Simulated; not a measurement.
System: CsLuS2.

Input file:

```
crystal:
  lattice:
    - [1.99904388043, 1.15414852249, 8.03617851502]
    - [-1.99904388043, 1.15414852249, 8.03617851502]
    - [0.0, -2.30829704497, 8.03617851502]
  atoms:
    - { symbol: Cs, position: [0.0, 0.0, 0.0] }
    - { symbol: Lu, position: [0.5, 0.5, 0.5] }
    - { symbol: S, position: [0.773779989079, 0.773779989079, 0.773779989079] }
    - { symbol: S, position: [0.226220010921, 0.226220010921, 0.226220010921] }
kpoints:
  mp_grid: { grid: [6, 6, 6] }
scf:
  occupations: { method: fixed }
hamiltonian:
  xc: r2scan
  pseudopotentials: { kind: paw }
relax:
  f_tol: 0.002
  max_steps: 80
  cell: { p_target: 4 }
output:
  forces: true
  stress: true
  write_density: true
  write_potential: true
  elf: true
  volumetric_format: npy
```

Launched as:

```sh
dft run input.yaml --threads 1 --pin off --max-ram 3072MiB --backend cpu --events-out ev --progress --plain --runs-dir out
```

Below, planes, directions and counts refer to the conventional cell (a = 3.90 Å, b = 3.90 Å, c = 23.61 Å, α = 90.00°, β = 90.00°, γ = 120.00°).

The fields are those of the run's last geometry, not of the input's.

Space group R-3m; a cell that goes back to a database of computed crystals (as listed there, or changed since), not necessarily the ambient phase; computed pressure about 4 GPa in this cell.

Method: DFT, r2SCAN, PAW with the program's default frozen-core files, scalar-relativistic; relaxation of cell and atoms.

### What can the converged valence pseudo-density and electron localisation function tell about the bonding?

Lu–S (2.67 Å): the density is about 0.34 e/Å³ at the midpoint; the ELF peaks at about 0.85 in the valence shell of S, 0.8 Å from its nucleus, and is about 0.30 at the midpoint.
Cs–S (3.36 Å): ρ is about 0.11 e/Å³ halfway; the ELF is about 0.05 at the midpoint: a largely ionic contact.

### Does the calculation give a band gap?

It is gapped, with a Kohn–Sham gap of 2.2 eV at the computed k-points, an upper bound to the gap of this method.

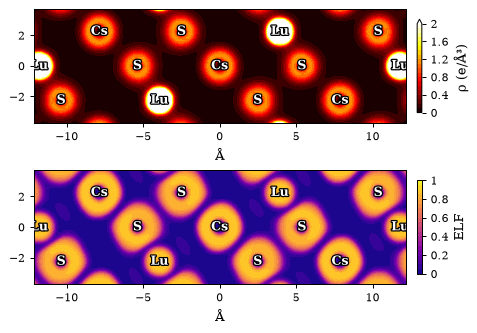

Computed valence pseudo-density and electron localisation function on the (110) plane of the conventional cell, in this order. 

Core electrons are frozen (PAW), and the valence fields are smoothed inside the atomic spheres.

Run time: the r2SCAN relaxation behind this (4 atoms in its input) took 3.1 min (wall time) on one thread of AMD EPYC 7R43 (Zen 3), with a peak memory of 0.79 GiB. The host was shared, so the time is rough. The program was a development build.
